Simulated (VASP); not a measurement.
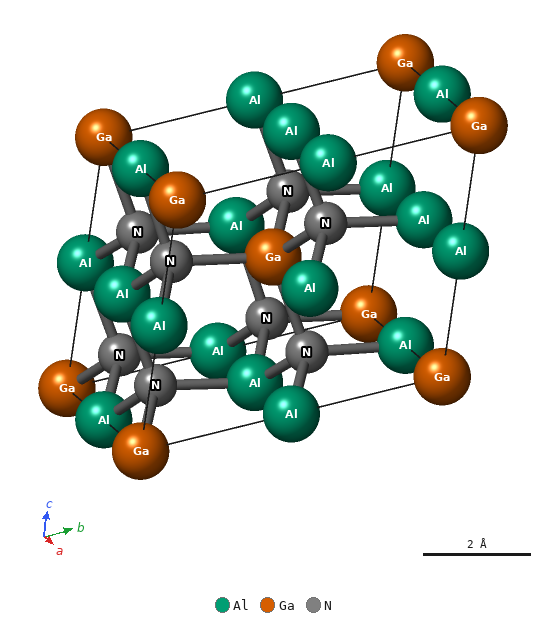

*The starting structure (ball-and-stick view of the cell of the calculation, seen slightly off an axis). An atom can appear more than once, as a periodic image.*

# Run report: Al$_{3}$GaN$_{4}$, molecular dynamics (part 1 of 6)

Al$_{3}$GaN$_{4}$ (P-43m, 16 atoms in the cell), computed with Kohn-Sham DFT of a periodic cell, PBE, VASP PAW PBE potentials, recommended, no spin polarisation (VASP 6.6.1).

The structure derives from a Materials Project entry. It belongs to a series of runs on one base structure; here: dynamics (NVT, Nosé–Hoover thermostat) at 200 K, volume × 1.0.

INCAR:
```
SYSTEM = Al3GaN4
PREC     = Accurate       ! precision mode
ENCUT    = 520            ! plane-wave cutoff, eV
EDIFF    = 1E-5           ! SCF threshold, eV
ISMEAR   = -1             ! smearing method
SIGMA    = 0.02           ! smearing width, eV
LREAL    = Auto         
LASPH    = .TRUE.         ! aspherical terms in the spheres
NELM     = 100            ! most SCF steps
ALGO     = Normal         ! electronic algorithm
ISIF     = 2              ! what is computed and relaxed
LWAVE    = .FALSE.        ! write WAVECAR
LCHARG   = .FALSE.        ! write CHGCAR
GGA      = PE             ! functional
NBANDS   = 56             ! bands
IBRION   = 0              ! ionic algorithm
NSW      = 30             ! ionic steps
POTIM    = 8.0            ! step
TEBEG    = 200.0        
TEEND    = 200.0        
ISYM     = 0            
NELMIN   = 4            
RANDOM_SEED= 96941 0 0    
MDALGO   = 2            
SMASS    = 0
```

KPOINTS:
```
Automatic mesh
0
Gamma
  2 2 2
  0.5 0.5 0.5
```

POSCAR:
```
Al3GaN4
1.0
   -4.4014385300      4.4014385300      0.0000000000
    0.0000000000      4.4014385300     -4.4014385300
   -4.4014385300      0.0000000000     -4.4014385300
Al Ga N
6 2 8
Direct
    0.5000000000      0.0000000000      0.0000000000
    0.0000000000      0.5000000000      0.5000000000
    0.5000000000      0.5000000000      0.0000000000
    0.0000000000      0.0000000000      0.5000000000
    0.0000000000      0.5000000000      0.0000000000
    0.5000000000      0.0000000000      0.5000000000
    0.5000000000      0.5000000000      0.5000000000
    0.0000000000      0.0000000000      0.0000000000
    0.6279182850      0.1162451450      0.6279182850
    0.1279182850      0.6162451450      0.1279182850
    0.6279182850      0.6279182850      0.6279182850
    0.1279182850      0.1279182850      0.1279182850
    0.1162451450      0.6279182850      0.6279182850
    0.6162451450      0.1279182850      0.1279182850
    0.6279182850      0.6279182850      0.1162451450
    0.1279182850      0.1279182850      0.6162451450
```

Launched with:
```bash
cat potpaw_PBE.64/Al/POTCAR potpaw_PBE.64/Ga_d/POTCAR potpaw_PBE.64/N/POTCAR > POTCAR
mpirun -np 1 vasp_std > vasp.out
```

OSZICAR:
```
N       E                     dE             d eps       ncg     rms          rms(c)
DAV:   1     0.818159157970E+03    0.81816E+03   -0.36996E+04  2120   0.188E+03
DAV:   2     0.292483128346E+02   -0.78891E+03   -0.72862E+03  2056   0.555E+02
DAV:   3    -0.120992917129E+03   -0.15024E+03   -0.14696E+03  1984   0.178E+02
DAV:   4    -0.131727979429E+03   -0.10735E+02   -0.10649E+02  2456   0.529E+01
DAV:   5    -0.131994436105E+03   -0.26646E+00   -0.26573E+00  2184   0.859E+00    0.239E+01
DAV:   6    -0.113005518047E+03    0.18989E+02   -0.66773E+01  2944   0.582E+01    0.765E+00
DAV:   7    -0.113375563208E+03   -0.37005E+00   -0.61689E+00  2080   0.121E+01    0.568E+00
DAV:   8    -0.113342802551E+03    0.32761E-01   -0.72201E-01  2584   0.712E+00    0.108E+00
DAV:   9    -0.113309805797E+03    0.32997E-01   -0.15240E-01  2912   0.462E+00    0.611E-01
DAV:  10    -0.113308992746E+03    0.81305E-03   -0.22096E-02  2072   0.666E-01    0.243E-01
DAV:  11    -0.113309650961E+03   -0.65822E-03   -0.21951E-03  2768   0.287E-01    0.324E-02
DAV:  12    -0.113309659634E+03   -0.86735E-05   -0.34579E-04  2104   0.958E-02    0.262E-02
DAV:  13    -0.113309663390E+03   -0.37555E-05   -0.30716E-05  1784   0.450E-02
      1 T=   200. E= -.11292205E+03 F= -.11330966E+03 E0= -.11330966E+03  EK= 0.38762E+00 SP= 0.00E+00 SK= 0.00E+00
       N       E                     dE             d eps       ncg     rms          rms(c)
DAV:   1    -0.113010699306E+03    0.29896E+00   -0.48659E+01  1800   0.317E+01    0.134E+00
DAV:   2    -0.113130273806E+03   -0.11957E+00   -0.14515E+00  2280   0.581E+00    0.778E-01
DAV:   3    -0.113119197643E+03    0.11076E-01   -0.48794E-02  2616   0.149E+00    0.507E-01
DAV:   4    -0.113114275232E+03    0.49224E-02   -0.22359E-02  2304   0.797E-01    0.156E-01
DAV:   5    -0.113114492135E+03   -0.21690E-03   -0.49948E-03  2552   0.498E-01    0.987E-02
DAV:   6    -0.113114580979E+03   -0.88844E-04   -0.85593E-04  2304   0.143E-01    0.516E-02
DAV:   7    -0.113114568516E+03    0.12463E-04   -0.55900E-05  2072   0.572E-02    0.317E-02
DAV:   8    -0.113114569143E+03   -0.62745E-06   -0.39818E-05  1920   0.443E-02
      2 T=   120. E= -.11288215E+03 F= -.11311457E+03 E0= -.11311457E+03  EK= 0.23242E+00 SP= -.36E-05 SK= 0.27E-08
       N       E                     dE             d eps       ncg     rms          rms(c)
DAV:   1    -0.112986442200E+03    0.12813E+00   -0.34526E+01  1792   0.241E+01    0.584E-01
DAV:   2    -0.113024097699E+03   -0.37655E-01   -0.43452E-01  2592   0.338E+00    0.314E-01
DAV:   3    -0.113021873976E+03    0.22237E-02   -0.94315E-03  2440   0.753E-01    0.189E-01
DAV:   4    -0.113021278130E+03    0.59585E-03   -0.38056E-03  2424   0.362E-01    0.579E-02
DAV:   5    -0.113021348099E+03   -0.69969E-04   -0.85780E-04  2568   0.218E-01    0.354E-02
DAV:   6    -0.113021355682E+03   -0.75826E-05   -0.86884E-05  2024   0.612E-02
      3 T=    75. E= -.11287630E+03 F= -.11302136E+03 E0= -.11302136E+03  EK= 0.14622E+00 SP= -.28E-02 SK= 0.17E-02
       N       E                     dE             d eps       ncg     rms          rms(c)
DAV:   1    -0.113111041400E+03   -0.89693E-01   -0.12026E+00  1912   0.778E+00    0.492E-01
DAV:   2    -0.113130965692E+03   -0.19924E-01   -0.20549E-01  1992   0.217E+00    0.217E-01
DAV:   3    -0.113130965743E+03   -0.51426E-07   -0.58644E-03  2704   0.458E-01    0.159E-01
DAV:   4    -0.113130768834E+03    0.19691E-03   -0.18490E-03  2688   0.306E-01    0.660E-02
DAV:   5    -0.113130770298E+03   -0.14638E-05   -0.38065E-04  2136   0.125E-01    0.620E-02
DAV:   6    -0.113130766254E+03    0.40440E-05   -0.59067E-05  2128   0.638E-02
      4 T=   118. E= -.11290857E+03 F= -.11313077E+03 E0= -.11313077E+03  EK= 0.22785E+00 SP= -.10E-01 SK= 0.49E-02
       N       E                     dE             d eps       ncg     rms          rms(c)
DAV:   1    -0.113001672905E+03    0.12910E+00   -0.38232E+00  1880   0.109E+01    0.616E-01
DAV:   2    -0.113033978631E+03   -0.32306E-01   -0.34831E-01  2176   0.293E+00    0.345E-01
DAV:   3    -0.113033013753E+03    0.96488E-03   -0.99844E-03  2376   0.645E-01    0.253E-01
DAV:   4    -0.113032261233E+03    0.75252E-03   -0.54381E-03  2528   0.456E-01    0.912E-02
DAV:   5    -0.113032262337E+03   -0.11043E-05   -0.10152E-03  2352   0.260E-01    0.777E-02
DAV:   6    -0.113032255493E+03    0.68445E-05   -0.17558E-04  2768   0.124E-01    0.340E-02
DAV:   7    -0.113032257268E+03   -0.17753E-05   -0.27188E-05  1664   0.666E-02
      5 T=    79. E= -.11289157E+03 F= -.11303226E+03 E0= -.11303226E+03  EK= 0.15374E+00 SP= -.22E-01 SK= 0.87E-02
       N       E                     dE             d eps       ncg     rms          rms(c)
DAV:   1    -0.112922373404E+03    0.10988E+00   -0.53278E+00  1904   0.120E+01    0.509E-01
DAV:   2    -0.112948699440E+03   -0.26326E-01   -0.29801E-01  2304   0.268E+00    0.339E-01
DAV:   3    -0.112947432786E+03    0.12667E-02   -0.94216E-03  2640   0.729E-01    0.258E-01
DAV:   4    -0.112946656609E+03    0.77618E-03   -0.49812E-03  2152   0.378E-01    0.985E-02
DAV:   5    -0.112946635977E+03    0.20632E-04   -0.74498E-04  2616   0.285E-01    0.414E-02
DAV:   6    -0.112946635922E+03    0.55053E-07   -0.20373E-04  2232   0.743E-02    0.229E-02
DAV:   7    -0.112946636016E+03   -0.93577E-07   -0.29915E-05  1608   0.298E-02
      6 T=    44. E= -.11287976E+03 F= -.11294664E+03 E0= -.11294664E+03  EK= 0.84816E-01 SP= -.38E-01 SK= 0.20E-01
       N       E                     dE             d eps       ncg     rms          rms(c)
DAV:   1    -0.113011259215E+03   -0.64623E-01   -0.19145E+00  1920   0.842E+00    0.486E-01
DAV:   2    -0.113031805506E+03   -0.20546E-01   -0.21597E-01  2008   0.229E+00    0.227E-01
DAV:   3    -0.113031809108E+03   -0.36021E-05   -0.65798E-03  2688   0.518E-01    0.163E-01
DAV:   4    -0.113031527963E+03    0.28115E-03   -0.15083E-03  2680   0.373E-01    0.663E-02
DAV:   5    -0.113031534628E+03   -0.66649E-05   -0.42640E-04  2304   0.143E-01    0.550E-02
DAV:   6    -0.113031528656E+03    0.59721E-05   -0.78125E-05  2256   0.447E-02
      7 T=    81. E= -.11290099E+03 F= -.11303153E+03 E0= -.11303153E+03  EK= 0.15685E+00 SP= -.61E-01 SK= 0.34E-01
       N       E                     dE             d eps       ncg     rms          rms(c)
DAV:   1    -0.113017332248E+03    0.14202E-01   -0.29972E+00  1840   0.101E+01    0.611E-01
DAV:   2    -0.113048078915E+03   -0.30747E-01   -0.33708E-01  2168   0.281E+00    0.337E-01
DAV:   3    -0.113047205847E+03    0.87307E-03   -0.88351E-03  2256   0.643E-01    0.242E-01
DAV:   4    -0.113046662031E+03    0.54382E-03   -0.49667E-03  2632   0.490E-01    0.101E-01
DAV:   5    -0.113046697373E+03   -0.35342E-04   -0.10322E-03  2152   0.237E-01    0.824E-02
DAV:   6    -0.113046694470E+03    0.29025E-05   -0.12664E-04  2520   0.152E-01    0.336E-02
DAV:   7    -0.113046692010E+03    0.24597E-05   -0.46120E-05  1944   0.831E-02
      8 T=   102. E= -.11289195E+03 F= -.11304669E+03 E0= -.11304669E+03  EK= 0.19703E+00 SP= -.88E-01 SK= 0.46E-01
       N       E                     dE             d eps       ncg     rms          rms(c)
DAV:   1    -0.113061773439E+03   -0.15079E-01   -0.57821E+00  1904   0.134E+01    0.644E-01
DAV:   2    -0.113097388400E+03   -0.35615E-01   -0.39374E-01  2256   0.319E+00    0.351E-01
DAV:   3    -0.113096533521E+03    0.85488E-03   -0.13142E-02  2304   0.859E-01    0.273E-01
DAV:   4    -0.113095867047E+03    0.66647E-03   -0.55129E-03  2776   0.617E-01    0.116E-01
DAV:   5    -0.113095874825E+03   -0.77772E-05   -0.99485E-04  2624   0.316E-01    0.694E-02
DAV:   6    -0.113095863700E+03    0.11124E-04   -0.19578E-04  2384   0.983E-02    0.246E-02
DAV:   7    -0.113095866371E+03   -0.26709E-05   -0.32555E-05  1672   0.701E-02
      9 T=   134. E= -.11289820E+03 F= -.11309587E+03 E0= -.11309587E+03  EK= 0.26013E+00 SP= -.12E+00 SK= 0.57E-01
       N       E                     dE             d eps       ncg     rms          rms(c)
DAV:   1    -0.113079924025E+03    0.15940E-01   -0.55985E+00  2112   0.131E+01    0.698E-01
DAV:   2    -0.113120399339E+03   -0.40475E-01   -0.45133E-01  2160   0.341E+00    0.333E-01
DAV:   3    -0.113119387388E+03    0.10120E-02   -0.12476E-02  2496   0.709E-01    0.243E-01
DAV:   4    -0.113118620660E+03    0.76673E-03   -0.52322E-03  2600   0.450E-01    0.950E-02
DAV:   5    -0.113118634741E+03   -0.14081E-04   -0.11904E-03  2120   0.215E-01    0.763E-02
DAV:   6    -0.113118629739E+03    0.50018E-05   -0.23653E-04  2752   0.902E-02    0.334E-02
DAV:   7    -0.113118631943E+03   -0.22037E-05   -0.26146E-05  1512   0.551E-02
     10 T=   157. E= -.11290715E+03 F= -.11311863E+03 E0= -.11311863E+03  EK= 0.30364E+00 SP= -.15E+00 SK= 0.61E-01
       N       E                     dE             d eps       ncg     rms          rms(c)
DAV:   1    -0.112998591573E+03    0.12004E+00   -0.89389E+00  1864   0.149E+01    0.734E-01
DAV:   2    -0.113041636457E+03   -0.43045E-01   -0.49395E-01  2312   0.356E+00    0.376E-01
DAV:   3    -0.113039917329E+03    0.17191E-02   -0.13475E-02  2272   0.759E-01    0.250E-01
DAV:   4    -0.113039195518E+03    0.72181E-03   -0.65550E-03  2848   0.667E-01    0.106E-01
DAV:   5    -0.113039212212E+03   -0.16694E-04   -0.13221E-03  2360   0.291E-01    0.859E-02
DAV:   6    -0.113039216787E+03   -0.45751E-05   -0.28907E-04  2728   0.118E-01    0.328E-02
DAV:   7    -0.113039218899E+03   -0.21118E-05   -0.29947E-05  1704   0.927E-02
     11 T=   138. E= -.11289360E+03 F= -.11303922E+03 E0= -.11303922E+03  EK= 0.26691E+00 SP= -.19E+00 SK= 0.67E-01
       N       E                     dE             d eps       ncg     rms          rms(c)
DAV:   1    -0.113003368110E+03    0.35849E-01   -0.10211E+01  2024   0.161E+01    0.707E-01
DAV:   2    -0.113043936823E+03   -0.40569E-01   -0.46669E-01  2368   0.333E+00    0.398E-01
DAV:   3    -0.113041795794E+03    0.21410E-02   -0.11917E-02  2400   0.741E-01    0.289E-01
DAV:   4    -0.113040741549E+03    0.10542E-02   -0.72034E-03  2792   0.553E-01    0.108E-01
DAV:   5    -0.113040721412E+03    0.20137E-04   -0.14758E-03  2224   0.242E-01    0.571E-02
DAV:   6    -0.113040732998E+03   -0.11586E-04   -0.26238E-04  2768   0.147E-01    0.238E-02
DAV:   7    -0.113040735733E+03   -0.27352E-05   -0.37203E-05  1664   0.589E-02
     12 T=   149. E= -.11290207E+03 F= -.11304074E+03 E0= -.11304074E+03  EK= 0.28854E+00 SP= -.23E+00 SK= 0.75E-01
       N       E                     dE             d eps       ncg     rms          rms(c)
DAV:   1    -0.112993679039E+03    0.47054E-01   -0.83978E+00  2040   0.160E+01    0.761E-01
DAV:   2    -0.113041358111E+03   -0.47679E-01   -0.54724E-01  2312   0.386E+00    0.385E-01
DAV:   3    -0.113039678392E+03    0.16797E-02   -0.16113E-02  2224   0.979E-01    0.283E-01
DAV:   4    -0.113038580545E+03    0.10978E-02   -0.76392E-03  2696   0.845E-01    0.103E-01
DAV:   5    -0.113038608585E+03   -0.28040E-04   -0.19368E-03  2696   0.412E-01    0.613E-02
DAV:   6    -0.113038617087E+03   -0.85015E-05   -0.42149E-04  2224   0.974E-02    0.256E-02
DAV:   7    -0.113038618356E+03   -0.12697E-05   -0.42065E-05  1912   0.651E-02
     13 T=   160. E= -.11291296E+03 F= -.11303862E+03 E0= -.11303862E+03  EK= 0.31077E+00 SP= -.26E+00 SK= 0.79E-01
       N       E                     dE             d eps       ncg     rms          rms(c)
DAV:   1    -0.112877160942E+03    0.16146E+00   -0.10556E+01  1944   0.169E+01    0.815E-01
DAV:   2    -0.112935417411E+03   -0.58256E-01   -0.64663E-01  2256   0.413E+00    0.400E-01
DAV:   3    -0.112934357970E+03    0.10594E-02   -0.22435E-02  2360   0.962E-01    0.284E-01
DAV:   4    -0.112933254915E+03    0.11031E-02   -0.66163E-03  2800   0.113E+00    0.104E-01
DAV:   5    -0.112933303302E+03   -0.48388E-04   -0.19571E-03  2824   0.409E-01    0.858E-02
DAV:   6    -0.112933309717E+03   -0.64141E-05   -0.36763E-04  2216   0.883E-02    0.416E-02
DAV:   7    -0.112933309735E+03   -0.18063E-07   -0.17865E-05  1304   0.667E-02
     14 T=   128. E= -.11290472E+03 F= -.11293331E+03 E0= -.11293331E+03  EK= 0.24775E+00 SP= -.30E+00 SK= 0.84E-01
       N       E                     dE             d eps       ncg     rms          rms(c)
DAV:   1    -0.112812405850E+03    0.12090E+00   -0.93107E+00  1800   0.167E+01    0.751E-01
DAV:   2    -0.112877382040E+03   -0.64976E-01   -0.72522E-01  2136   0.437E+00    0.423E-01
DAV:   3    -0.112876712919E+03    0.66912E-03   -0.30080E-02  2528   0.163E+00    0.313E-01
DAV:   4    -0.112875530101E+03    0.11828E-02   -0.10746E-02  2632   0.149E+00    0.127E-01
DAV:   5    -0.112875609200E+03   -0.79098E-04   -0.37557E-03  2920   0.692E-01    0.858E-02
DAV:   6    -0.112875607523E+03    0.16764E-05   -0.75190E-04  2288   0.134E-01    0.497E-02
DAV:   7    -0.112875606477E+03    0.10469E-05   -0.12621E-04  2800   0.133E-01    0.172E-02
DAV:   8    -0.112875605936E+03    0.54049E-06   -0.10380E-05  1248   0.105E-01
     15 T=   114. E= -.11290236E+03 F= -.11287561E+03 E0= -.11287561E+03  EK= 0.22041E+00 SP= -.34E+00 SK= 0.98E-01
       N       E                     dE             d eps       ncg     rms          rms(c)
DAV:   1    -0.112858387899E+03    0.17219E-01   -0.89584E+00  1976   0.171E+01    0.833E-01
DAV:   2    -0.112922979442E+03   -0.64592E-01   -0.70509E-01  2200   0.437E+00    0.418E-01
DAV:   3    -0.112922477524E+03    0.50192E-03   -0.24844E-02  2720   0.139E+00    0.325E-01
DAV:   4    -0.112921660599E+03    0.81693E-03   -0.79572E-03  2712   0.728E-01    0.135E-01
DAV:   5    -0.112921627896E+03    0.32702E-04   -0.14898E-03  2808   0.501E-01    0.843E-02
DAV:   6    -0.112921629110E+03   -0.12138E-05   -0.47353E-04  2312   0.102E-01    0.344E-02
DAV:   7    -0.112921632142E+03   -0.30315E-05   -0.31288E-05  1616   0.597E-02
     16 T=   150. E= -.11291184E+03 F= -.11292163E+03 E0= -.11292163E+03  EK= 0.29045E+00 SP= -.39E+00 SK= 0.11E+00
       N       E                     dE             d eps       ncg     rms          rms(c)
DAV:   1    -0.112889162562E+03    0.32467E-01   -0.96159E+00  1936   0.172E+01    0.854E-01
DAV:   2    -0.112963628570E+03   -0.74466E-01   -0.79988E-01  2104   0.442E+00    0.399E-01
DAV:   3    -0.112964239677E+03   -0.61111E-03   -0.27939E-02  2840   0.114E+00    0.304E-01
DAV:   4    -0.112963510745E+03    0.72893E-03   -0.48276E-03  2816   0.769E-01    0.117E-01
DAV:   5    -0.112963484768E+03    0.25978E-04   -0.11289E-03  2744   0.357E-01    0.768E-02
DAV:   6    -0.112963486380E+03   -0.16124E-05   -0.30895E-04  2272   0.816E-02    0.323E-02
DAV:   7    -0.112963487082E+03   -0.70196E-06   -0.11513E-05  1280   0.632E-02
     17 T=   192. E= -.11291715E+03 F= -.11296349E+03 E0= -.11296349E+03  EK= 0.37279E+00 SP= -.43E+00 SK= 0.11E+00
       N       E                     dE             d eps       ncg     rms          rms(c)
DAV:   1    -0.112884768638E+03    0.78718E-01   -0.12959E+01  1856   0.193E+01    0.919E-01
DAV:   2    -0.112962235795E+03   -0.77467E-01   -0.83803E-01  2264   0.455E+00    0.427E-01
DAV:   3    -0.112962145321E+03    0.90473E-04   -0.30135E-02  2696   0.115E+00    0.331E-01
DAV:   4    -0.112961186984E+03    0.95834E-03   -0.52971E-03  2776   0.520E-01    0.123E-01
DAV:   5    -0.112961127950E+03    0.59034E-04   -0.10342E-03  2568   0.298E-01    0.677E-02
DAV:   6    -0.112961145331E+03   -0.17381E-04   -0.32951E-04  2560   0.957E-02    0.308E-02
DAV:   7    -0.112961145066E+03    0.26583E-06   -0.25111E-05  1576   0.365E-02
     18 T=   215. E= -.11292329E+03 F= -.11296115E+03 E0= -.11296115E+03  EK= 0.41715E+00 SP= -.48E+00 SK= 0.10E+00
       N       E                     dE             d eps       ncg     rms          rms(c)
DAV:   1    -0.112829395650E+03    0.13175E+00   -0.14352E+01  1896   0.204E+01    0.940E-01
DAV:   2    -0.112907585396E+03   -0.78190E-01   -0.89833E-01  2232   0.512E+00    0.513E-01
DAV:   3    -0.112905762262E+03    0.18231E-02   -0.36692E-02  2376   0.159E+00    0.366E-01
```

The PBE dynamics run behind this (16 atoms in its input) took 53 min (wall time) on one MPI rank of Intel Xeon Platinum 8488C (Sapphire Rapids). The host was shared, so the time is rough.
